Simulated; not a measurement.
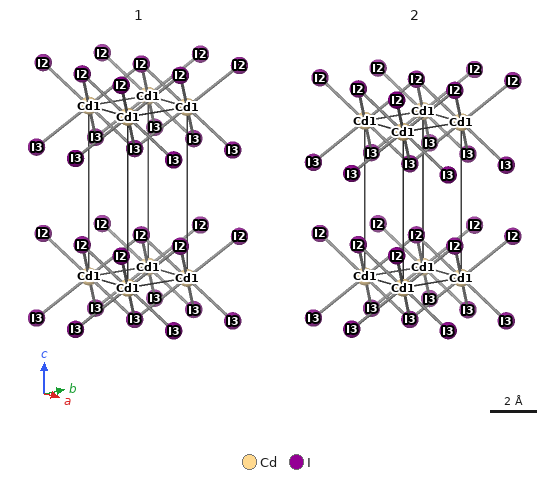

Two geometries of solid CdI$_{2}$ (built on the CdI2-type type) (coarse preliminary run), drawn at one scale. One is the start of a relaxation, the other its converged end. Style: ball-and-stick. Shown: the cell of the calculation, slightly off an axis.

All numbers below come from DFT PBE, scalar-relativistic, plane waves, PAW. Set-up: plane-wave cutoff 420 eV; k-point mesh 6 × 6 × 4; occupations gaussian; smearing width 0.05 eV; no spin polarisation; cell and atoms relaxed; force threshold 0.03 eV/Å; at most 60 steps.

### Which geometry has the lower energy?

Structure 1 is the relaxed one. Over 5 accepted moves (6 points after the start) the energy falls by 47.8 meV per cell of the calculation. Largest force component: 0.067 eV/Å at the start, 0.019 eV/Å at the end. The pressure goes from 1.50 to 0.09 GPa. At 1 point the geometry stayed and the basis and grid were re-selected for the new cell (energy shift of 2.3 meV per cell of the calculation at most each time). The largest moves relative to the cell, 0.17 Å, are those of I2 and I3. I3 goes along +c. Cd stays in place. Cell: a = b 4.258 → 4.333 Å (+1.8 %), c 6.882 → 7.554 Å (+9.8 %). Volume +13.7 %. Some distances before and after: Cd1–I2 2.997 → 3.031 Å. The space group stays P-3m1 (No. 164). Cost: 9.8 s on 4 threads of Arm Neoverse V2 (shared host), peak memory 0.47 GiB.

Limits of the set-up: layers or molecules are held without a dispersion correction, so their spacing is unreliable.
